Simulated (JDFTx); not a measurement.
**TaRu: 7 runs along one coordinate**

System: TaRu (2 atoms in the cell).
Method: Kohn-Sham DFT of a periodic cell, PBE, PseudoDojo-SR-PBE-0.5-standard, no spin polarisation (JDFTx 1.7.0 (patched build)).

The 7 runs differ only in the geometry, by an even scaling of the cell at fixed fractional positions. The structure derives from an entry of the Crystallography Open Database.

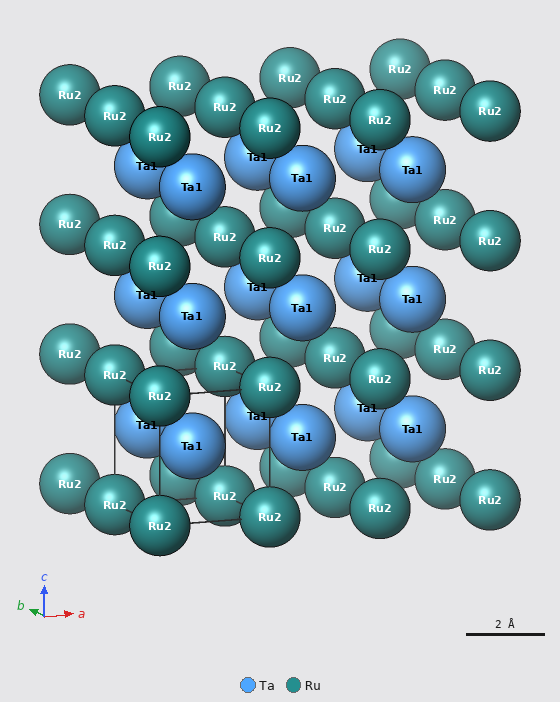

Figure 1. The structure of run 4 (spheres-only view of the cell of the calculation, repeated 3 × 2 × 3, seen slightly off an axis; atoms are numbered from 1 in the order of the input).

## Input of run 4
```
lattice \
    5.7693338585     0.0000000000     0.0000000000 \
    0.0000000000     5.7693338585     0.0000000000 \
    0.0000000000     0.0000000000     6.4042818364
coords-type Lattice
ion Ta     0.5000000000     0.5000000000     0.5000000000 1
ion Ru     0.0000000000     0.0000000000     0.0000000000 1

ion-species pseudo/Ta.upf
ion-species pseudo/Ru.upf
elec-cutoff 42 336
elec-ex-corr gga-PBE
kpoint-folding 9 9 8
elec-smearing Fermi 0.0018374661
elec-n-bands 21
electronic-SCF nIterations 100 energyDiffThreshold 1e-09
electronic-minimize nIterations 30 energyDiffThreshold 1e-7
forces-output-coords Cartesian

dump-name run.$VAR
dump End Ecomponents EigStats BandEigs Kpoints Forces Stress
```

Command:
```bash
jdftx -c 1 -i TaRu.in -o TaRu.out
```

Run 5 differs from it as follows:
```diff
-    5.7693338585     0.0000000000     0.0000000000 \
-    0.0000000000     5.7693338585     0.0000000000 \
-    0.0000000000     0.0000000000     6.4042818364
+    5.8075424810     0.0000000000     0.0000000000 \
+    0.0000000000     5.8075424810     0.0000000000 \
+    0.0000000000     0.0000000000     6.4466955349
```

## Results, with one run withheld

```csv
run,volume per atom (Å³),"free energy per atom, from the lowest run given (meV)",pressure (GPa)
1,14.846,72.96,22.22
2,15.162,36.06,15.27
3,15.478,12.18,9.02
4,15.794,0.00,3.38
5,16.110,?,?
6,16.426,6.27,−6.28
7,16.742,22.74,−10.40
```

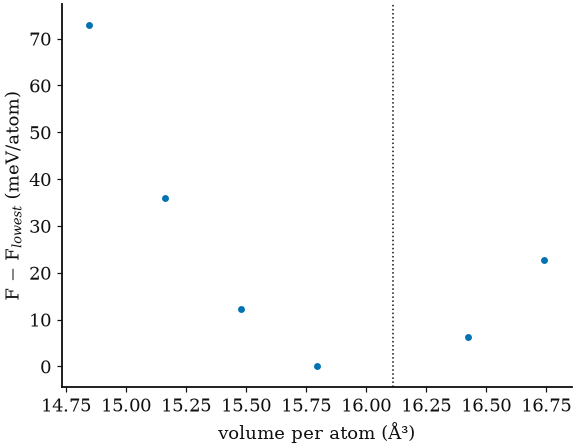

Figure 2. Free energy per atom of the runs given; the dotted line marks run 5.

Estimate the energy of run 5 from the others.

A cubic polynomial in V^(−2/3) (the Birch–Murnaghan form), fitted to the 6 runs given, misses them by under 0.01 meV per atom. With x = V^(−2/3) − 0.15937 Å⁻², it reads F = 1.9315 + 4350 x + 1.1506e+06 x² + 9.1299e+05 x³ (meV per atom). At run 5 it gives −1.62 meV per atom, and the run itself gives −1.61. The slope of the fit gives a pressure −dF/dV of −1.67 GPa there, and the run prints −1.71 GPa. The fit has its minimum at 16.002 Å³ per atom, where V d²F/dV² gives 253 GPa. Cell shape and fractional positions are held, so this is the stiffness under even scaling; the relaxed bulk modulus wasn't computed.

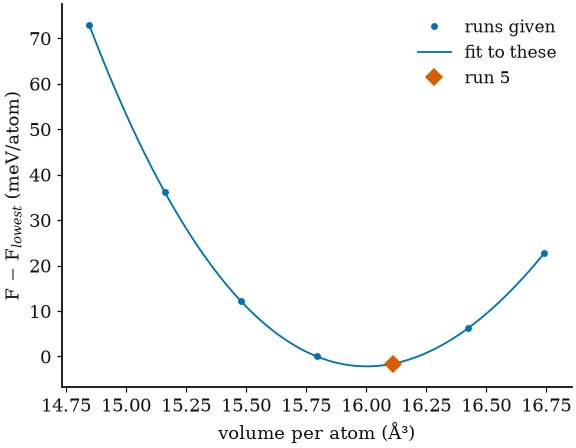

Figure 3. The fit and the withheld run.

## Some lines of the output (run 5)
```
[...]
unit cell volume = 217.431
     Etot =     -154.3500599154370434
        F =     -154.3508387295781858
	HOMO-LUMO gap: +0.000363
	Optical gap  : +0.006643 at state 12 ( [ +0.000000 +0.222222 +0.250000 ] spin 0 )
```

Notes: Spin–orbit coupling is left out, which matters for Ta.

Time and hardware: 7 timed runs behind this (PBE equation of state; inputs of 2 atoms) took 3.1 to 3.8 min of wall time each (median 3.5 min), on one thread of Arm Neoverse V1. The hosts were shared, so the times are rough.
